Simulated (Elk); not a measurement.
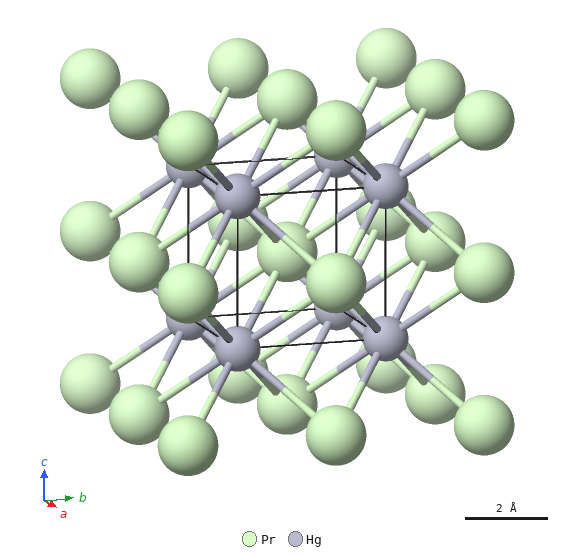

Drawn in the ball-and-stick manner and seen slightly off an axis. The lines enclose the conventional unit cell; boundary atoms appear with their images. Periodic images bonded to atoms of the box are shown as well.

Cell constants: a = 3.85 Å, b = 3.85 Å, c = 3.85 Å, α = 90.00°, β = 90.00°, γ = 90.00°.

Pairs joined by sticks: Hg–Pr up to 3.73 Å (cut-off distances).

The composition is PrHg.

Question: Space group?

Answer: Pm-3m (No. 221), with Pr on 1b and Hg on 1a.

Question: Identify the structure type.

Answer: Caesium chloride (CsCl, B2) type.

Question: What is Pr bonded to?

Answer: Eight Hg in a cubic arrangement at about 3.3 Å.

Question: What lies around Hg?

Answer: Each Hg has eight Pr in a cubic arrangement at about 3.3 Å.

Question: How do the bonded atoms link up through the crystal?

Answer: The bonds build a three-dimensional framework.

The structure was taken from a structure listed in the Materials Project. Earlier steps of the study may have refined or changed the cell and positions. Elk was used for an electronic-structure calculation on it.

Cost: the Elk run behind this (2 atoms in its input) took 2.3 min of wall time on one thread of Arm Neoverse V1. Command: `OMP_NUM_THREADS=1 elk`. The host was shared with other jobs, which can slow a run.
